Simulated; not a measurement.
System: InGaP2.

```
CELL_PARAMETERS angstrom
-1.99226 -3.49124 0.00000
-4.05474 0.04055 0.00000
-2.01567 -1.15023 -6.63434
ATOMIC_POSITIONS crystal
In 0.49975 0.49975 0.50074
Ga 0.99978 0.99978 0.00066
P 0.37004 0.37004 0.88987
P 0.88043 0.88043 0.35872
```

Space group P1; a cell that goes back to a database of computed crystals (as listed there, or changed since), not necessarily the ambient phase; computed pressure about −3 GPa in this cell.

Method: Kohn-Sham DFT of a periodic cell, PBEsol, built-in PAW.

**Predict the valence pseudo-density and electron localisation function between the atoms.**

Ga–P (2.38 Å): ρ is about 0.53 e/Å³ halfway; the ELF peaks at about 0.90 in the valence shell of P, 0.8 Å from its nucleus, and is about 0.75 at the midpoint.
In–P (2.50 Å): the density is about 0.48 e/Å³ at the midpoint; the ELF peaks at about 0.90 in the valence shell of P, 0.8 Å from its nucleus, and is about 0.55 at the midpoint.
Ga–P (2.43 Å): ρ at the midpoint is about 0.49 e/Å³; the ELF peaks at about 0.90 in the valence shell of P, 0.9 Å from its nucleus, and is about 0.75 at the midpoint.
In–P (2.58 Å): the density is about 0.43 e/Å³ at the midpoint; the ELF peaks at about 0.90 in the valence shell of P, 0.8 Å from its nucleus, and is about 0.55 at the midpoint.

**Metal or insulator at this level of theory?**

It is gapped, with a Kohn–Sham gap of 0.44 eV at the computed k-points, an upper bound to the gap of this method.

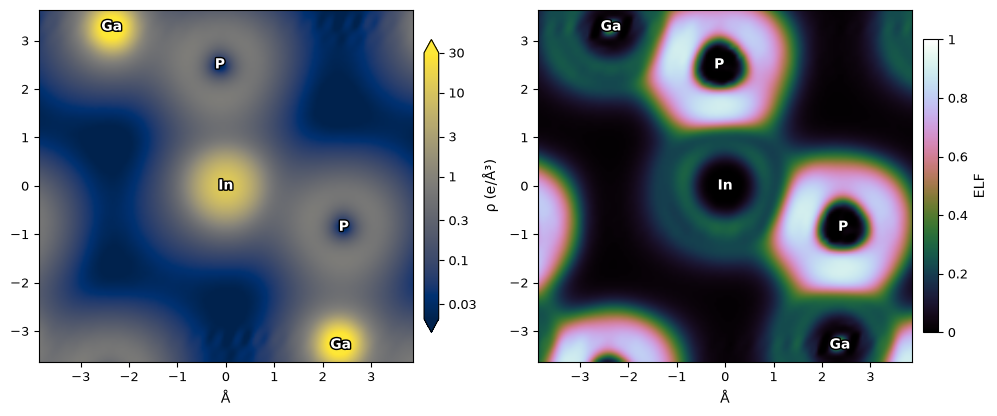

Computed valence pseudo-density and electron localisation function on the (11̄0) plane of the conventional cell, in this order. 

In a PAW calculation such maps are meaningful between the atoms, not at the nuclei.

Run time: the PBEsol single point behind this (4 atoms in its input) took 12 s (wall time) on 2 threads of Intel Xeon 6975P-C (Granite Rapids), with a peak memory of 0.62 GiB. Launch command: `dft run input.yaml --threads 2 --pin off --max-ram 5632MiB --backend cpu --events-out ev --progress --plain --runs-dir out`. The host was shared, so the time is rough. The program was a development build.
